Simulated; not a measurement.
## Ti$_{2}$CS: geometry relaxation (part 2 of 2)

Continued. System: Ti$_{2}$CS (P6₃/mmc, 8 atoms in the cell). Method: DFT, PBE, plane waves, PAW, no spin polarisation; cutoff 420 eV, 6×6×2 k-mesh, Fermi–Dirac smearing of 0.15 eV. The structure derives from an entry of the Crystallography Open Database. The settings are looser than a standard set-up, so the numbers are not reference values.

Geometry of the input (Å; fractional positions):
```
3.1724  0.0000  0.0000
-1.5862  2.7474  0.0000
0.0000  0.0000  11.1464
Ti 0.3333  0.6667  0.0991
Ti 0.6667  0.3333  0.5991
Ti 0.3333  0.6667  0.4009
Ti 0.6667  0.3333  0.9009
C  0.0000  0.0000  0.0000
C  0.0000  0.0000  0.5000
S  0.6667  0.3333  0.2500
S  0.3333  0.6667  0.7500
```

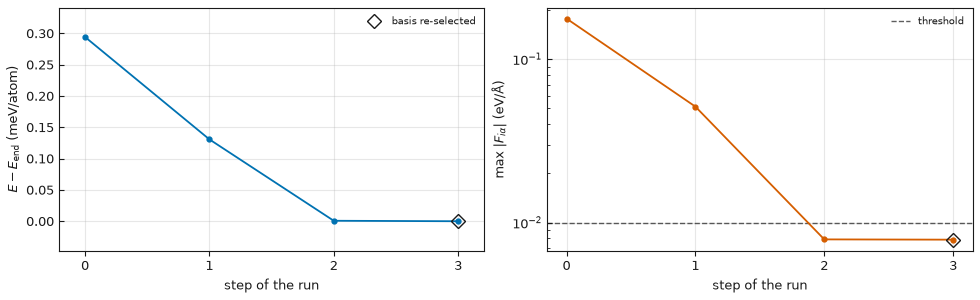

Progress of the relaxation, step by step (the first geometry is step 0 here and step 1 in the log). After 2 geometry steps the energy has fallen by 0.3 meV per atom. The largest force component goes from 0.18 to 0.0079 eV/Å. The pressure goes from 6.05 to 5.79 GPa. The largest moves relative to the cell, 0.007 Å, are those of Ti1, Ti2, Ti3 and Ti4. C and S stay in place. Distances before and after: Ti1–Ti4 2.869 → 2.880 Å, Ti1–S7 2.487 → 2.483 Å. The space group stays P6_3/mmc (No. 194). A last SCF at the same geometry on a re-selected plane-wave basis shifts the energy by next to nothing (0.0 meV per atom). (Atoms are counted from 1 in the order of the input.)

```
basis re-selected at this cell: Δ(F+E_penalty+E_count) = -5.999e-6 eV, ΔP = -0.000 GPa vs the last step (what re-selecting the basis moved, of the pressure what is left beyond the Pulay correction that the steps carried, after the strain that the cell walked since its last selection, with what the two solves' SCF thresholds leave and, on support functions, any second-order correction that the steps lacked; it is no measure of the basis error at this ecutwfc). This SCF's stress stands 7.49e-2 GPa from its target on what of the cell is left free (relax.cell.stress_tol is 1.00e-1 GPa) and its largest allowed force component is 7.87e-3 eV/Å (relax.f_tol is 1.00e-2 eV/Å): within both
SCF converged after 8 iterations
Free energy (F): -12314.911722 eV
Harris-Foulkes:  -12314.911722 eV  (|F-HF|=0.00e0)
Internal energy: -12314.763341 eV  (E = F + TS)
E sigma→0 (E₀):  -12314.837531 eV
Entropy (-TS):   -0.148382 eV (-18.548 meV/atom)
Fermi energy:    14.742847 eV
--- Per-component energies (eV) ---
  E_band       = -453.957940
  E_kinetic    = 1498.747655
  E_local      = -3552.713883  (includes V_loc(G=0)·N_el)
  E_nonlocal   = 136.273894
  E_hartree    = 1482.078927
  E_xc         = -691.158015
  E_vxc        = -796.854203  (∫ρ·V_xc dr)
  E_paw        = -5587.428383  (= ΣΔE_a)
  E_vpaw       = -703.569732  (= ΣTr[D̂ρ^β])
  E_aug_tail   = 0.000474  (compensation charges beyond the density's cutoff)
  E_ewald      = -5600.564010
  E_smearing   = -0.148382  (= −TS)
  E_closure    = 0.000000  (closes the sum)
  Σ components = -12314.911722   (vs F -12314.911722, Δ=0.00e0)
--- Forces (eV/Å), atoms counted from 1 ---
  atom   1  Ti     0.00000000    -0.00000000    -0.00786834
  atom   2  Ti     0.00000000     0.00000000    -0.00786834
  atom   3  Ti    -0.00000000    -0.00000000     0.00786834
  atom   4  Ti     0.00000000     0.00000000     0.00786834
  atom   5  C      0.00000000     0.00000000     0.00000000
  atom   6  C      0.00000000    -0.00000000     0.00000000
  atom   7  S      0.00000000     0.00000000     0.00000000
  atom   8  S      0.00000000    -0.00000000    -0.00000000
  max |Σ_I F_I| component: 4.16e-17 eV/Å
--- Stress (GPa, compression-positive) ---
        5.748298       0.000000       0.000000
        0.000000       5.748298       0.000000
        0.000000       0.000000       5.860661
  P = ⅓ Tr σ = 5.7858 GPa (57.858 kbar)
--- Band table (eV; the first three rows and the last of 14) ---
  k-point 0: bands = ["-42.3188", "-42.3142", "-42.2454", "-42.2408", "-18.8673", "-18.7974", "-18.5096", "-18.4627", "-18.4627", "-18.4574", "-18.4574", "-18.4352", "-18.4018", "-18.4018", "-18.3965", "-18.3965", "-0.6790", "-0.4776", "3.1455", "3.8829", "7.5430", "9.9090", "10.0646", "11.0816", "11.0816", "11.7060", "11.7060", "12.4672", "12.4672", "12.9777", "14.2442", "14.2442", "14.5149", "14.7055", "14.7055", "14.8973", "14.8973", "15.7168", "15.7168", "15.8449", "16.3008", "16.3008", "16.9030"]
  k-point 1: bands = ["-42.3166", "-42.3166", "-42.2431", "-42.2431", "-18.8359", "-18.8359", "-18.4688", "-18.4688", "-18.4602", "-18.4602", "-18.4602", "-18.4602", "-18.3990", "-18.3990", "-18.3990", "-18.3990", "-0.5831", "-0.5831", "3.4882", "3.4882", "8.3350", "8.3350", "11.2990", "11.2990", "11.2990", "11.2990", "11.8014", "11.8014", "13.2676", "13.2676", "13.2676", "13.2676", "14.8396", "14.8396", "14.8396", "14.8396", "15.2581", "15.2581", "16.6234", "16.6234", "16.6234", "16.6234", "16.7244"]
  k-point 2: bands = ["-42.3064", "-42.3019", "-42.2416", "-42.2371", "-18.8410", "-18.7783", "-18.5871", "-18.5558", "-18.4893", "-18.4838", "-18.4730", "-18.4528", "-18.4525", "-18.4150", "-18.4071", "-18.4015", "-0.3084", "-0.1628", "3.5081", "3.9975", "8.0177", "9.2979", "10.4027", "10.6204", "11.0370", "11.2026", "11.8174", "11.9309", "12.0146", "12.1500", "12.4181", "13.1705", "14.1585", "14.3534", "15.1869", "15.5450", "15.5835", "15.6637", "15.8445", "16.2138", "16.3660", "16.9444", "17.0283"]
  k-point 13: bands = ["-42.2455", "-42.2455", "-42.2415", "-42.2415", "-18.7379", "-18.7379", "-18.7196", "-18.7196", "-18.7108", "-18.7108", "-18.5420", "-18.5420", "-18.4917", "-18.4917", "-18.4664", "-18.4664", "1.3282", "1.3282", "4.7169", "4.7169", "8.4979", "8.4979", "8.7436", "8.7436", "9.6250", "9.6250", "10.6838", "10.6838", "11.0864", "11.0864", "11.9222", "11.9222", "14.7077", "14.7077", "15.4908", "15.4908", "16.1224", "16.1224", "17.0171", "17.0171", "17.2327", "17.2327", "17.3340"]
--- Relaxed structure (3 steps of the walk, 3 accepted, 1 SCFs on fresh bases) ---
  F+E_penalty+E_count = -12314.91172208 eV   max|allowed force component| = 7.868e-3 eV/Å   (the final SCF, on the basis selected at the relaxed cell)
  cell:  # Å, volume = 97.1485 Å³
    - [3.171505954044465, 0.0, -1.3290653450398134e-34]
    - [-1.5857529770222325, 2.7466047244561094, 1.392873733470167e-20]
    - [-4.669798669412799e-34, 5.651099316336676e-20, 11.152552712633764]
  atoms:
    - { symbol: Ti, position: [0.33333333333333326, 0.6666666666666665, 0.09964753761346884] }
    - { symbol: Ti, position: [0.6666666666666665, 0.33333333333333326, 0.5996475376134689] }
    - { symbol: Ti, position: [0.33333333333333326, 0.6666666666666665, 0.4003524623865311] }
    - { symbol: Ti, position: [0.6666666666666665, 0.33333333333333326, 0.900352462386531] }
    - { symbol: C, position: [-1.117320442424853e-34, -4.4497821140295185e-35, -4.863444302450106e-21] }
    - { symbol: C, position: [-1.0156271191104564e-34, -1.504632769052528e-35, 0.49999999999999994] }
    - { symbol: S, position: [0.6666666666666665, 0.33333333333333326, 0.24999999999999997] }
    - { symbol: S, position: [0.33333333333333326, 0.6666666666666665, 0.7500000000000001] }
```

Trajectory as extended XYZ (Å, eV, eV/Å), 4 frames, from step=1 to step=4
```
8
Lattice="3.1724 0.0000 0.0000 -1.5862 2.7474 0.0000 0.0000 0.0000 11.1464" Properties=species:S:1:pos:R:3:forces:R:3 step=1 energy=-12314.90937 pressure_GPa=6.05
Ti    0.0000    1.8316    1.1041    0.0000   0.0000   0.1774
Ti    1.5862    0.9158    6.6773    0.0000   0.0000   0.1774
Ti    0.0000    1.8316    4.4692    0.0000   0.0000  -0.1774
Ti    1.5862    0.9158   10.0424    0.0000   0.0000  -0.1774
C     0.0000    0.0000    0.0000    0.0000   0.0000   0.0000
C     0.0000    0.0000    5.5732    0.0000   0.0000   0.0000
S     1.5862    0.9158    2.7866    0.0000   0.0000   0.0000
S     0.0000    1.8316    8.3598    0.0000   0.0000   0.0000
8
Lattice="3.1667 0.0000 0.0000 -1.5834 2.7425 0.0000 0.0000 0.0000 11.1863" Properties=species:S:1:pos:R:3:forces:R:3 step=2 energy=-12314.91068 pressure_GPa=5.69
Ti    0.0000    1.8283    1.1160    0.0000   0.0000  -0.0513
Ti    1.5834    0.9142    6.7091    0.0000   0.0000  -0.0513
Ti    0.0000    1.8283    4.4772    0.0000   0.0000   0.0513
Ti    1.5834    0.9142   10.0704    0.0000   0.0000   0.0513
C     0.0000    0.0000    0.0000    0.0000   0.0000   0.0000
C     0.0000    0.0000    5.5932    0.0000   0.0000   0.0000
S     1.5834    0.9142    2.7966    0.0000   0.0000   0.0000
S     0.0000    1.8283    8.3898    0.0000   0.0000   0.0000
8
Lattice="3.1715 0.0000 0.0000 -1.5858 2.7466 0.0000 0.0000 0.0000 11.1526" Properties=species:S:1:pos:R:3:forces:R:3 step=3 energy=-12314.91172 pressure_GPa=5.79
Ti    0.0000    1.8311    1.1113    0.0000   0.0000  -0.0079
Ti    1.5858    0.9155    6.6876    0.0000   0.0000  -0.0079
Ti    0.0000    1.8311    4.4650    0.0000   0.0000   0.0079
Ti    1.5858    0.9155   10.0412    0.0000   0.0000   0.0079
C     0.0000    0.0000    0.0000    0.0000   0.0000   0.0000
C     0.0000    0.0000    5.5763    0.0000   0.0000   0.0000
S     1.5858    0.9155    2.7881    0.0000   0.0000   0.0000
S     0.0000    1.8311    8.3644    0.0000   0.0000   0.0000
8
Lattice="3.1715 0.0000 0.0000 -1.5858 2.7466 0.0000 0.0000 0.0000 11.1526" Properties=species:S:1:pos:R:3:forces:R:3 step=4 energy=-12314.91172 pressure_GPa=5.79
Ti    0.0000    1.8311    1.1113    0.0000   0.0000  -0.0079
Ti    1.5858    0.9155    6.6876    0.0000   0.0000  -0.0079
Ti    0.0000    1.8311    4.4650    0.0000   0.0000   0.0079
Ti    1.5858    0.9155   10.0412    0.0000   0.0000   0.0079
C     0.0000    0.0000    0.0000    0.0000   0.0000   0.0000
C     0.0000    0.0000    5.5763    0.0000   0.0000   0.0000
S     1.5858    0.9155    2.7881    0.0000   0.0000   0.0000
S     0.0000    1.8311    8.3644    0.0000   0.0000   0.0000
```

Summary

| quantity | value |
| --- | --- |
| outcome | converged |
| space group (tolerance 0.01 Å) | P6₃/mmc (194) |
| electrons treated | 68 |
| free energy | −12314.9117 eV |
| Fermi energy | 14.743 eV |
| gap on the k-point mesh | none (metallic) |
| pressure | 5.79 GPa |
| final volume | 97.15 Å³ |
| largest force (length of the vector) at the end | 0.008 eV/Å |
| final cell | a = 3.172 Å, b = 3.172 Å, c = 11.153 Å, α = 90.00°, β = 90.00°, γ = 120.00° |
| wall time | 31 s |
| peak memory | 0.43 GiB |

Notes

Settings noted for this run: volume x 0.97, shape and atoms relaxed. These settings are looser than, or depart from, a standard set-up, so the numbers are not reference values for this system. Results are sensitive to the k-point mesh.

Hardware: one thread of Intel Xeon at 2.7 GHz. The host was shared, and the program was a development build.
